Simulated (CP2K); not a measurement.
**MnO: 6 runs along one coordinate**

System: MnO (Fm-3m, 2 atoms in the cell).
Method: Kohn-Sham DFT of a periodic cell, PBEsol, GTH-PBE with UZH-TZVP basis (short-range sets on d metals), spin-polarised (CP2K 2026.2).

The 6 runs differ only in the geometry, by an even scaling of the cell at fixed fractional positions. The structure derives from a Materials Project entry.

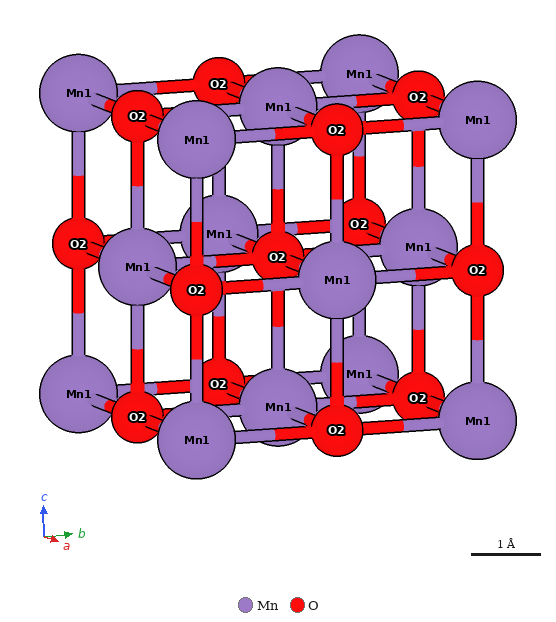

Figure 1. The structure of run 4 (ball-and-stick view of the cell 4 times as large as that of the calculation, set on its symmetry axes, seen slightly off an axis; atoms are numbered from 1 in the order of the input).

### Input of run 4
```
&GLOBAL
  PROJECT mno_eos
  RUN_TYPE ENERGY_FORCE
  PRINT_LEVEL LOW
&END GLOBAL
&FORCE_EVAL
  METHOD QS
  STRESS_TENSOR ANALYTICAL
  &DFT
    BASIS_SET_FILE_NAME BASIS_MOLOPT_UCL
    BASIS_SET_FILE_NAME BASIS_MOLOPT_UZH
    POTENTIAL_FILE_NAME GTH_POTENTIALS
    UKS T
    MULTIPLICITY 6
    WFN_RESTART_FILE_NAME previous-RESTART.kp
    &MGRID
      CUTOFF 600
      REL_CUTOFF 60
      NGRIDS 4
    &END MGRID
    &QS
      METHOD GPW
      EPS_DEFAULT 1.0E-9
    &END QS
    &KPOINTS
      SCHEME MONKHORST-PACK 10 10 10
      GAMMA_CENTERED T
      SYMMETRY T
      SYMMETRY_BACKEND SPGLIB
    &END KPOINTS
    &SCF
      SCF_GUESS RESTART
      EPS_SCF 1.0E-6
      MAX_SCF 150
      ADDED_MOS 13 18
      CHOLESKY OFF
      EPS_EIGVAL 1.0E-7
      &DIAGONALIZATION ON
        ALGORITHM STANDARD
      &END DIAGONALIZATION
      &MIXING ON
        METHOD PULAY_MIXING
        ALPHA 0.4
        BETA 1.5
        NBUFFER 6
      &END MIXING
      &SMEAR ON
        METHOD FERMI_DIRAC
        ELECTRONIC_TEMPERATURE [K] 580.226
      &END SMEAR
    &END SCF
    &XC
      &XC_FUNCTIONAL
        &PBE
          PARAMETRIZATION PBESOL
        &END PBE
      &END XC_FUNCTIONAL
    &END XC
    &PRINT
      &KPOINTS ON
      &END KPOINTS
      &MULLIKEN ON
      &END MULLIKEN
      &MO ON
        ENERGIES T
        OCCUPATION_NUMBERS T
        &EACH
          QS_SCF 0
        &END EACH
        ADD_LAST NUMERIC
      &END MO
    &END PRINT
  &END DFT
  &SUBSYS
    &CELL
      A 3.1659093891 0.0000000000 0.0000000000
      B 1.5829546945 2.7417579570 0.0000000000
      C 1.5829546945 0.9139193190 2.5849541916
      PERIODIC XYZ
    &END CELL
    &COORD
      SCALED
      Mn  0.0000000000 0.0000000000 0.0000000000
      O   0.5000000000 0.5000000000 0.5000000000
    &END COORD
    &KIND Mn
      BASIS_SET TZVP-MOLOPT-SR-GTH-q15
      POTENTIAL GTH-PBE-q15
      MAGNETIZATION 4.0
    &END KIND
    &KIND O
      BASIS_SET TZVP-MOLOPT-PBE-GTH-q6
      POTENTIAL GTH-PBE-q6
      POTENTIAL_FILE_NAME POTENTIAL_UZH
    &END KIND
    &PRINT
      &ATOMIC_COORDINATES ON
      &END ATOMIC_COORDINATES
      &CELL ON
      &END CELL
    &END PRINT
  &END SUBSYS
  &PRINT
    &FORCES ON
    &END FORCES
    &STRESS_TENSOR ON
    &END STRESS_TENSOR
  &END PRINT
&END FORCE_EVAL
```

Command:
```bash
OMP_NUM_THREADS=2 cp2k.psmp -i mno_eos.inp -o mno_eos.out
```

Lattice vectors (Å) and fractional positions of run 4:
```
   3.165909    0.000000    0.000000
   1.582955    2.741758    0.000000
   1.582955    0.913919    2.584954
Mn  0.000000  0.000000  0.000000
O   0.500000  0.500000  0.500000
```

Run 5 differs from it as follows:
```diff
-      A 3.1659093891 0.0000000000 0.0000000000
-      B 1.5829546945 2.7417579570 0.0000000000
-      C 1.5829546945 0.9139193190 2.5849541916
+      A 3.1864678183 0.0000000000 0.0000000000
+      B 1.5932339091 2.7595620790 0.0000000000
+      C 1.5932339091 0.9198540263 2.6017400788
```

### Results, with one run withheld

| run | volume per atom (Å³) | free energy per atom, from the lowest run given (meV) | pressure (GPa) |
| --- | --- | --- | --- |
| 1 | 10.339 | 1.78 | 2.15 |
| 2 | 10.559 | 0.00 | 0.32 |
| 3 | 10.779 | 0.72 | −2.48 |
| 4 | 11.219 | 14.53 | −7.09 |
| 5 | 11.439 | ? | ? |
| 6 | 11.659 | 38.74 | −10.62 |

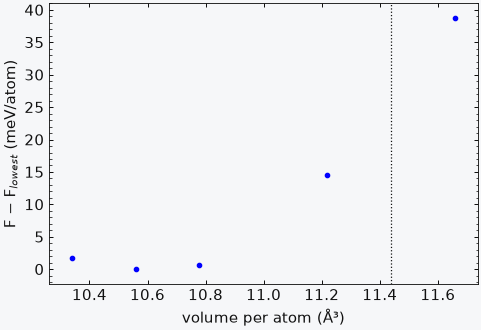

Figure 2. Free energy per atom of the runs given; the dotted line marks run 5.

Estimate the energy of run 5 from the others.

A cubic polynomial in V^(−2/3) (the Birch–Murnaghan form), fitted to the 5 runs given, misses them by at most 0.43 meV per atom. With x = V^(−2/3) − 0.20349 Å⁻², it reads F = 3.3749 − 1879 x + 2.3034e+05 x² + 2.4967e+05 x³ (meV per atom). At run 5 it gives 25.33 meV per atom, and the run itself gives 25.42. The slope of the fit gives a pressure −dF/dV of −8.92 GPa there, and the run prints −8.79 GPa. The two needn't agree exactly: the fit is approximate, and the printed stress carries an error of its own. The fit has its minimum at 10.576 Å³ per atom, where V d²F/dV² gives 135 GPa: the bulk modulus at this level, since symmetry fixes the shape and the positions.

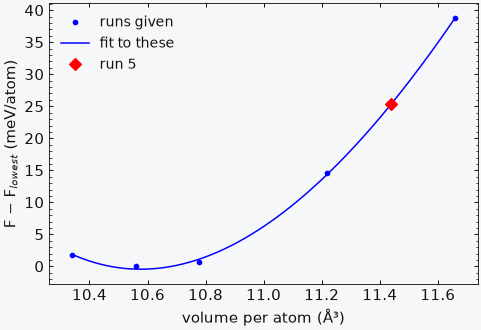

Figure 3. The fit and the withheld run.

### Some lines of the output (run 5)
```
[...]
  Step     Update method      Time    Convergence         Total energy    Change
  Fermi energy:                                                 0.36437645498586
  Total energy:                                              -119.98115847129885
  Total energy (extrapolated to T->0):                       -119.98106366721811
 MO| E(Fermi):            0.364376 a.u.          9.915188 eV
 MO| Band gap:            0.235753 a.u.          6.415162 eV
 MO| Band gap:            0.212056 a.u.          5.770332 eV
 MO| Band gap:            0.179893 a.u.          4.895141 eV
 MO| Band gap:            0.150279 a.u.          4.089298 eV
 MO| Band gap:            0.234547 a.u.          6.382338 eV
 MO| Band gap:            0.135128 a.u.          3.677010 eV
 MO| Band gap:            0.245361 a.u.          6.676624 eV
 MO| Band gap:            0.144798 a.u.          3.940164 eV
 MO| Band gap:            0.171908 a.u.          4.677842 eV
```

Time and hardware: 6 timed runs behind this (PBEsol single point; inputs of 2 atoms) took 1.7 to 3 min of wall time each (median 2.1 min), on 2 threads of Arm Neoverse V1. The hosts were shared with other jobs, which can slow a run.
